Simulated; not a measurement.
Take the following structure.

```cif
data_structure
_symmetry_space_group_name_H-M 'P 4 m m'
_symmetry_Int_Tables_number 99
_cell_length_a 2.8379
_cell_length_b 2.8379
_cell_length_c 2.8379
_cell_angle_alpha 90.000
_cell_angle_beta 90.000
_cell_angle_gamma 90.000
_cell_volume 22.86
loop_
_atom_site_label
_atom_site_type_symbol
_atom_site_symmetry_multiplicity
_atom_site_Wyckoff_symbol
_atom_site_fract_x
_atom_site_fract_y
_atom_site_fract_z
_atom_site_occupancy
Fe1 Fe 1 b 0.50000 0.50000 0.54228 1
Co1 Co 1 a 0.00000 0.00000 0.00000 1
```

Q: Say what kind of structure these coordinates give.

A: Its composition is FeCo. It belongs to space group P4mm (No. 99) and has a primitive tetragonal lattice. Content of the cell: 1 Fe, 1 Co (Z = 1). The coordination shell of Fe holds eight Co in a cubic arrangement at 2.39 to 2.53 Å. Around each Co lie eight Fe in a cubic arrangement at 2.39 to 2.53 Å. Not all metal-metal contacts are counted. The bonds build a three-dimensional framework.

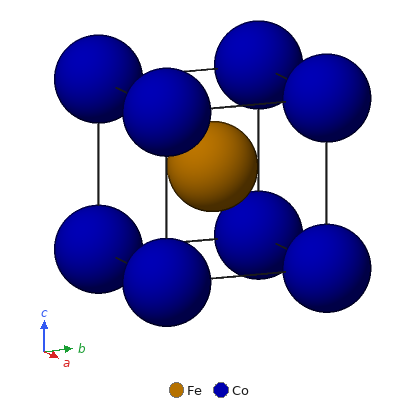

A spheres-only rendering, viewed slightly off an axis. One conventional unit cell is framed, with atoms on its boundary repeated. Colours: iron orange, cobalt blue.

It derives from a structure as deposited in the Crystallography Open Database. The cell was then strained or its atoms displaced on purpose. The program was used for an electronic-structure calculation on it.

At this level of theory the cell isn't at rest (force components up to 1.0 eV/Å), so its distances can differ from those at equilibrium, the more so the softer the solid.

The r2SCAN single point behind this (2 atoms in its input) took 19 s of wall time on 4 threads of Arm Neoverse V2, with a peak memory of 0.62 GiB. Command: `dft run input.yaml --threads 4 --pin off --max-ram 7168MiB --backend cpu --events-out ev --progress --plain --runs-dir out`. The host was shared, so the time is rough. The program was a development build.
